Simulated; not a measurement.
## Single-point calculation, with input and output: Zr

The run: single-point calculation of Zr (4 atoms in the cell). Method and program: DFT, PBE, plane waves, PAW, spin-polarised.

The structure derives from an entry of the Crystallography Open Database. The run did not end well. Figures and captions count atoms from 1; the log counts them from 0 in places.

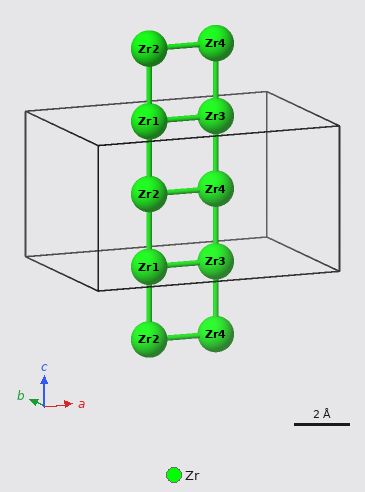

Fig. 1: The structure (ball-and-stick view of the cell of the calculation, with the vacuum cut short, seen slightly off an axis; bonded neighbours outside the cell are drawn too; atoms are numbered from 1 in the order of the input).

Input file:
```yaml
crystal:
  lattice:
    - [12.0, 0.0, 0.0]
    - [0.0, 9.3, 0.0]
    - [0.0, 0.0, 5.4893902191]
  atoms:
    - { symbol: Zr, position: [0.3887986202, 0.5, 0.0], spin: 1.5 }
    - { symbol: Zr, position: [0.3887986202, 0.5, 0.5], spin: 1.5 }
    - { symbol: Zr, position: [0.6112013798, 0.5, 0.0], spin: 1.5 }
    - { symbol: Zr, position: [0.6112013798, 0.5, 0.5], spin: 1.5 }
basis:
  ecutwfc: 420
kpoints:
  mp_grid: { grid: [1, 1, 11] }
hamiltonian:
  xc: pbe
scf:
  occupations: { method: gaussian, width: 0.05 }
  max_iter: 3
output:
  forces: true
  eigenvalues: true
  stress: true
magnetization:
  spin_polarized: true
```

Machine: 2 threads of Intel Xeon @ 2.90GHz (Ice Lake), 192 GiB of memory available, shared host.

Launched with:
```bash
dft run input.yaml --threads 2 --pin off --max-ram 5120MiB --backend cpu --events-out ev --progress --plain --runs-dir out
```

What the program printed:
```
Engine: dft, x86_64-unknown-linux-gnu
Pseudopotentials: kind: paw
Pseudopotential: Zr, paw, valence charge 12, recommended cutoff 420 eV (normal), Zr.paw
Functional definition: PBE
  parameter kappa = 0.804
  parameter beta = 0.06672455060314922
  exchange = pbe_x(kappa = kappa, mu = beta*pi^2/3)
  correlation = pbe_c(beta = beta)
Crystal: 4 atoms, lattice volume = 612.616 Å³
Basis set: ecut = 420 eV, 11901 PW (Γ), exchange–correlation on 162×128×80 points (8 copies of the dense FFT grid, shifted against one another)
Bands: 33, of which v1, the nominal top of the filled ones, is band 24 counted from 1 (23 counted from 0)
Symmetry: 16 space group operations
Space group: Pmmm (ITA 47), of the structure as read, at distance tolerance 8.5e-5 Å
Magnetic group: BNS 47.249 (UNI 347), of the structure as read, at distance tolerance 8.5e-5 Å
k-points: 6 of 11
Non-local potential: Zr, projectors of the file, l = 0: 3, l = 1: 2, l = 2: 2, l = 3: 2
PAW form: soft (Blöchl's): semilocal exchange-correlation on the pseudo side does not see the compensation charge
PAW one-centre angular grid: Zr, 590 points (default); XC on 64 Gauss nodes
Initial density: superposition of atomic densities (neutral atoms: chi_scale 0, normalization atom)
Starting moments: Σ|m| = 6 μB on 4 of 4 sites
Initial wavefunctions: pseudopotential atomic-orbital guess
Functional: x = pbe(κ = 0.804, μ = 0.2195149727645171), c = pbe(β = 0.06672455060314922)
SCF iter   1: F=—  HF=-16725.572719 eV  |F-HF|=—  |Δ(HF+E_count)|=         —  Δρ=2.05e-2 (↑1.48e-2 ↓2.05e-2)  dr2=1.99e1  dr2_m=7.32e-1  M=1.847 μB ∫|m|=1.850 μB  β_m=0.30  ethr=3.10e-3  ⟨swp⟩=7.2  Hψ=4297  notcnv=0
Mixer restart at iter 1: flushing history
preconditioner: auto → LDOS  [metal: Δε(μ)=0.009 eV  Ē_g=2.597 eV  σ=0.050 eV  W_gap=0.10  n_scr=64 (ndim 8)  ℏωp=6.0 eV  f_vac=0.610  D(μ)=12.60/eV (n_scr^D=72)]
spin=Collinear: LDOS preconditioning applied to the charge; magnetization (m = ρ↑ − ρ↓) channel mixes plain (no charge-response kernel on spin).
SCF iter   2: F=—  HF=-16723.823700 eV  |F-HF|=—  |Δ(HF+E_count)|=    1.75e0  Δρ=1.38e-2 (↑1.03e-2 ↓1.38e-2)  dr2=7.90e0  dr2_m=3.89e-1  M=1.719 μB ∫|m|=1.724 μB  β_m=0.54  ethr=3.10e-3  ⟨swp⟩=7.0  Hψ=3323  notcnv=0
SCF iter   3: F=—  HF=-16723.059017 eV  |F-HF|=—  |Δ(HF+E_count)|=   7.65e-1  Δρ=4.15e-3 (↑4.15e-3 ↓3.76e-3)  dr2=2.18e-1  dr2_m=2.98e-2  M=1.437 μB ∫|m|=1.447 μB  β_m=0.62  ethr=3.10e-3  ⟨swp⟩=10.1  Hψ=3647  notcnv=0
Error: did not converge after 3 iterations: dr2 = 2.18e-1 (threshold 1.00e-7), under the density mixer `msr1`, which `scf.mixing.algorithm: auto` chose by the deck's other keys (type `scf.mixing.algorithm: msr1` to keep it); raise `scf.max_iter`, which need not help a stalled SCF, or adjust the mixing (`scf.mixing`) or, under a smearing, its width (`scf.occupations.width`, in either direction: another width is another result); this SCF holds its density and magnetisation to the symmetry operations that it keeps, and cannot end on a state that breaks one of them: if the state sought breaks one, re-run with `crystal.symmetry.detect: false`, without `crystal.symmetry.time_reversal: true`, on a non-collinear deck whose state breaks time reversal, with `crystal.symmetry.time_reversal: false` beside it (there exact exchange or a DFT+U term alone can polarise the run; a magnetic state wants starting moments), where the deck allows it (that run may end on another state, and need not converge either); the iterations of this SCF solved its open shells (`scf.mixing.spin_hold`): under `scf.lower_state_search: off` none does, but the run then seeks no lower state either and can end higher; this run sums exchange and correlation on more points than the dense box has (`basis.xc_grid`), where a deck that converges on the dense box may not converge: try another level (where the key is left out runs that use forces, runs that use the stress, dielectric runs by a finite field, finite-displacement phonons, runs of phonons.displacement_patterns under a GGA or a meta-GGA, phonons by method: dfpt, dielectric runs by the response, runs on support functions, runs on PAW files under a meta-GGA or a hybrid on one, runs at kind: all_electron or under a hybrid on a GGA, runs under a text's formulas of a gradient, and runs on PAW files that evaluate rPW86 or Becke's exchange or LYP's correlation can take a finer level, which can go by the root key accuracy; a number is taken as typed), or, where it is served, `1`, the dense box, on which forces and the stress change with where the atoms sit on the grid; a lower level also moves a field's Born charges, by the response (dielectric, § Limitations, in the input reference) or by a finite field; under a meta-GGA, try another mixer (`scf.mixing.algorithm: anderson` or `broyden`); mind that the stability of the state on which such a run converges can go unchecked at the default of `scf.lower_state_search`; see `basis.xc_grid`, Limitations — the other mixer that `auto` picks from is left to try (`scf.mixing.algorithm: broyden`); it can need more iterations, either can converge an SCF that the other leaves open, and the two can end on different states; the input reference at `scf.mixing.algorithm` says more, and from which start to try it
```

Outcome:

| quantity | value |
| --- | --- |
| outcome | not converged |
| wall time | 7.7 s (CPU time 15 s) |
| peak memory | 0.87 GiB |

This input holds a deliberate fault: too few SCF iterations. The cap is below what the field needs. The run did not converge: “did not converge after 3 iterations: dr2 = 2.18e-1 (threshold 1.00e-7), under the density mixer `msr1`, which `scf.mixing.algorithm: auto` chose by the deck's other keys (type `scf.mixing.algorithm: msr1` to keep it) …” Its last values are not results.
